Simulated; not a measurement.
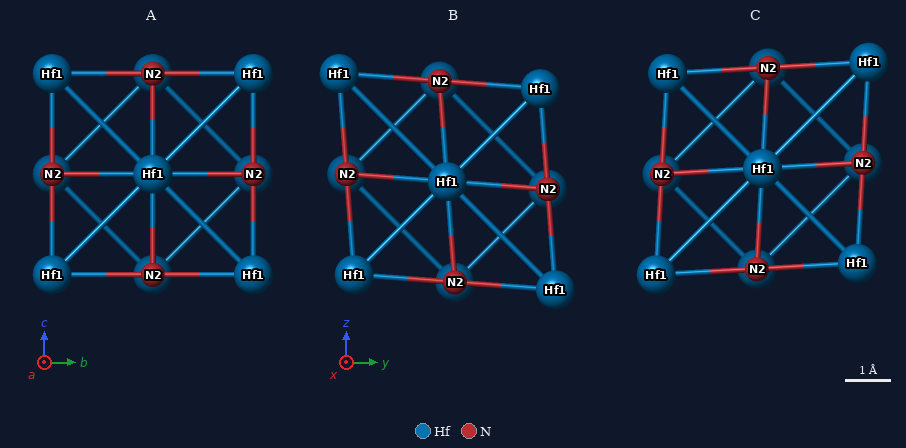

Solid HfN (Fm-3m): the cell is strained in shear in the yz plane, with the atoms kept at their fractional coordinates. x, y and z are the Cartesian axes of the input. A ball-and-stick model of the conventional cell (4 times the calculation's cell), seen along the a axis. Lengths and directions refer to the drawn axes.

Level of theory: DFT PBE, scalar-relativistic, plane waves, PAW. Set-up: plane-wave cutoff 420 eV; k-point mesh 18 × 18 × 18; occupations gaussian; smearing width 0.15 eV; no spin polarisation. Energies (free energies at the smearing named) are counted from the cell as listed in its source, which wasn't relaxed.

Q: Rank the frames from lowest to highest energy.

A: Lowest first: A (the strain 0.00, 0.0 meV/atom), C (the strain 0.1125, 58.4 meV/atom), B (the strain −0.15, 107.2 meV/atom). Over the whole scan: the lowest computed point lies at the strain 0.00 (0.0 meV/atom). The end points stand at 107.2 meV/atom (−0.15) and 107.2 meV/atom (0.15). The unrelaxed reference is under a pressure of 5.4 GPa. The distortion takes the space group from Fm-3m to Immm. At the strain −0.15 the cell of the drawing goes b 4.518 → 4.531 Å, c 4.518 → 4.531 Å, α 90.0° → 98.6°.

Run times: 9 of the runs behind this (PBE single point; inputs of 2 atoms) needed 7.3 to 50 s of wall time each (median 36 s), on one thread of Arm Neoverse N1 or Arm Neoverse V1. Launch command: `dft run input.yaml --threads 1 --pin off --max-ram 2560MiB --backend cpu --events-out ev --progress --plain --runs-dir out`. The hosts were shared, and the program was a development build.
